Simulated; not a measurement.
System: TaN, space group Fm-3m (No. 225).

The given structure:
```xyz
2
Lattice="0.0000 2.1790 2.1790 2.1790 0.0000 2.1790 2.1790 2.1790 0.0000" Properties=species:S:1:pos:R:3 pbc="T T T"
Ta    2.1790    2.1790    2.1790
N     0.0000    0.0000    0.0000
```

Calculation: periodic Kohn-Sham DFT of a crystal at fixed atoms, scaled to the stated factor times the given cell, energy less spherical unpolarised free atoms. Level: PBEsol.

method all-electron LAPW; relativity scalar; k mesh 9×9×9; occupations Fermi–Dirac; smearing width 0.02 eV; basis error target 0.5 (meV/atom); nucleus Gaussian.

V(given) is 10.35 Å³/atom.

Predict the energy less free atoms against V/V(given). The V/V(given) takes the values 0.9400, 0.9405, 0.9600, 0.9800, 0.9900, 1.0000, 1.0100, 1.0200, 1.0400, 1.0600.

A third-order Birch–Murnaghan fit gives V0 = 10.47 Å³/atom, B0 = 354 GPa and B′ = 4.4. The energy less free atoms is −10.5163 eV/atom at V/V(given) 0.9400 and −10.5590 eV/atom at 1.0600; the lowest computed point is at V/V(given) 1.0100 (−10.5830 eV/atom), in a single well.

```csv
V/V(given),energy less free atoms (eV/atom)
0.9400,-10.5163
0.9405,-10.5173
0.9600,-10.5496
0.9800,-10.5708
0.9900,-10.5774
1.0000,-10.5814
1.0100,-10.5830
1.0200,-10.5823
1.0400,-10.5745
1.0600,-10.5590
```

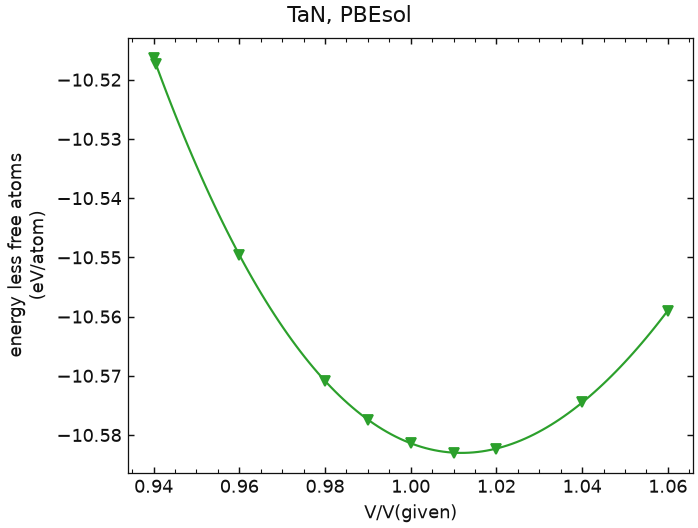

Keep in mind: no spin-orbit coupling on heavy atoms.

Time and hardware: 10 timed runs behind this (inputs of 2 atoms) took 6 to 10 s of wall time each (median 7.6 s), on one thread of Intel Xeon 6975P-C (Granite Rapids). Launch command: `dft run input.yaml --threads 1 --pin off --max-ram 3072MiB --backend cpu --events-out ev --progress --plain --runs-dir out`. The hosts were shared, and the program was a development build.
